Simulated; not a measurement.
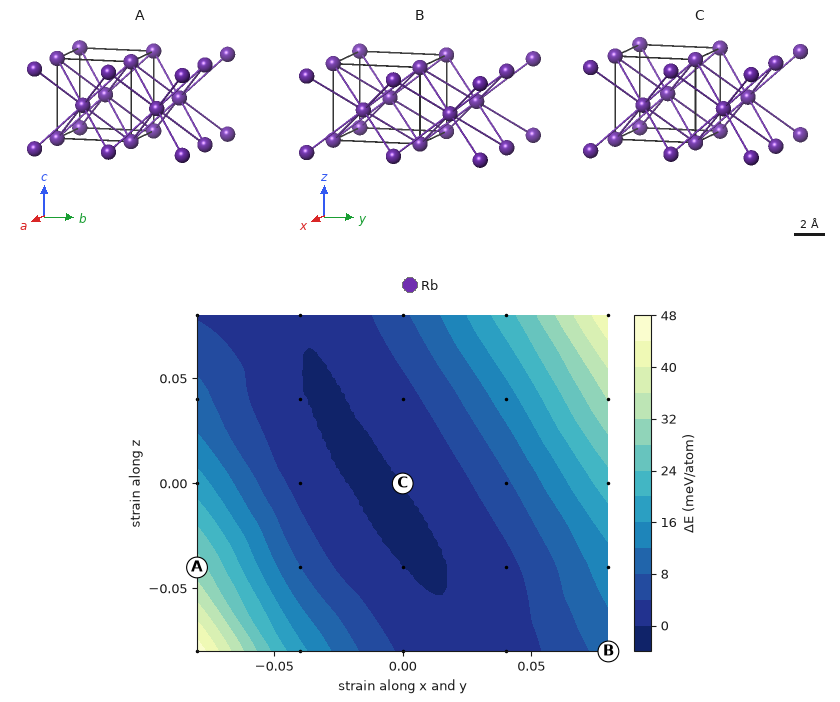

Energy scan for crystalline Rb (Im-3m), in which the cell is strained equally along x and y and separately along z, with the atoms kept at their fractional coordinates. x, y and z are the Cartesian axes of the input. The map is interpolated between the computed points (dots). The lettered frames are marked on it. The picture is a ball-and-stick view of the conventional cell (2 times the calculation's cell), repeated 2 × 2 × 1 with one cell outlined, seen slightly off an axis. Lengths and directions refer to the drawn axes.

All numbers below come from DFT PBEsol, scalar-relativistic, plane waves, PAW. (plane-wave cutoff 420 eV; k-point mesh 12 × 12 × 12; occupations gaussian; smearing width 0.15 eV; no spin polarisation). Energies (free energies at the smearing named) are counted from the cell as listed in its source, which wasn't relaxed.

Q: What does the map show?

A: In pairs of (strain along x and y; strain along z): the lowest computed points lie at (0.000, 0.000), (0.000, −0.040) (0.0 meV/atom), the highest at (−0.080, −0.080) (46.5 meV/atom). The valley is tilted: raising the in-plane strain is made harder by raising the strain along z. Over the ranges scanned the energy rises more along the first axis, the in-plane strain. The pressure runs from −0.5 GPa at (0.080, 0.080) to 1.0 GPa at (−0.080, −0.080). The frames lie at A (−0.080, −0.040): 30.0 meV/atom, B (0.080, −0.080): 9.5 meV/atom, C (0.000, 0.000): 0.0 meV/atom.

Cost: 25 of the runs behind this (PBEsol single point) needed 2.6 to 11 s of wall time each (median 7.4 s), on one thread of Arm Neoverse V1. Launch command: `dft run input.yaml --threads 1 --pin off --max-ram 2560MiB --backend cpu --events-out ev --progress --plain --runs-dir out`. The hosts were shared, so the times are rough. The program was a development build.
